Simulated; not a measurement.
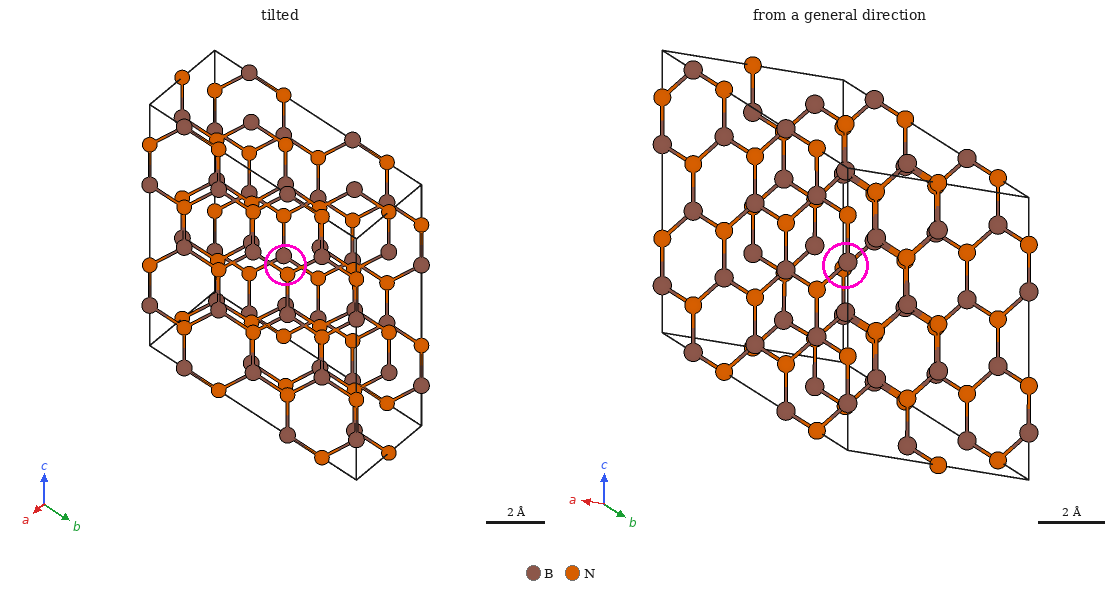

This ball-and-stick model is shown slightly off an axis and from a general direction. The wireframe shows the supercell. The host is BN, in a cell of 48 sites, and the cell carries a charge of +1. A ring marks the defect's site.

Spot the defect.

Answer. A nitrogen vacancy. Around the empty site lie three B at about 1.4 Å.

The atoms were relaxed in the host's cell with DFT PBE, scalar-relativistic, plane waves, PAW.

The PBE relaxation behind this (47 atoms in its input) took 26 s of wall time on 4 threads of Arm Neoverse V2, with a peak memory of 1.7 GiB. The machine was shared with other jobs. The program was a development build.
